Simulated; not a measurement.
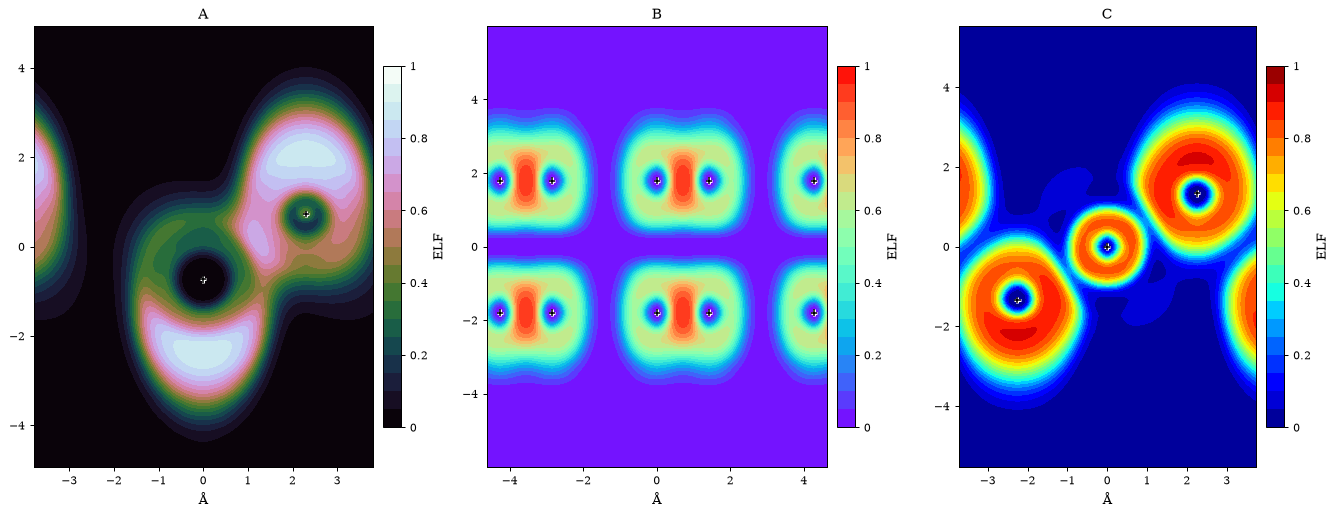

The ELF of 3 systems, each on a plane through atoms (crosses mark nuclei in the plane).

These are results of DFT PBE+D3(BJ), scalar-relativistic, plane waves, PAW, not measurements.

System 1: SbAs (slab), the (110) plane of the calculation cell, a cut from vacuum to vacuum. Changed on purpose from its base cell (biaxial strain +0.040, atoms relaxed).

```xyz
2
Lattice="3.9765 0.0000 0.0000 -1.9883 3.4438 0.0000 0.0000 0.0000 28.8326" Properties=species:S:1:pos:R:3 pbc="T T T"
Sb    0.0000    2.2959   13.6808
As    1.9883    1.1479   15.1518
```

System 2: ZrS2 (slab), the (110) plane of the calculation cell, a cut from vacuum to vacuum. Changed on purpose from its base cell (biaxial strain +0.070, atoms relaxed).

```
CELL_PARAMETERS angstrom
3.90440 0.00000 0.00000
-1.95220 3.38131 0.00000
0.00000 0.00000 32.00000
ATOMIC_POSITIONS crystal
Zr 0.00000 0.00000 0.50000
S 0.33333 0.66667 0.54165
S 0.66667 0.33333 0.45835
```

System 3: C (slab), the (11̄0) plane of the calculation cell, a cut from vacuum to vacuum. 

```
CELL_PARAMETERS angstrom
2.46570 -0.00001 0.00000
1.23286 2.13535 0.00000
0.00000 0.00000 32.60006
ATOMIC_POSITIONS crystal
C 0.16562 0.16562 0.44494
C 0.49896 0.49896 0.44494
C 0.16562 0.16562 0.55506
C 0.49896 0.49896 0.55506
```

Match each panel to its system.

Panel A is system 1, SbAs: the plane holds Sb and As. Sb–As (2.73 Å): the ELF peaks at about 0.75 between the atoms. Panel B is system 3, C: the plane holds C. C–C (1.42 Å): the ELF peaks at about 0.95 between the atoms; localised, covalent bonding. Panel C is system 2, ZrS2: the plane holds Zr and S. Zr–S (2.62 Å): the ELF peaks at about 0.85 in the valence shell of S, 0.8 Å from its nucleus, and is about 0.40 at the midpoint.

Time and hardware: 3 timed runs behind this (PBE+D3(BJ) relaxation; inputs of 2 to 4 atoms) took 43 to 62 s of wall time each, on one thread (processor not recorded). Launch command: `dft run input.yaml --threads 1 --pin off --max-ram 3072MiB --backend cpu --events-out ev --progress --plain --runs-dir out`. The program was a development build.
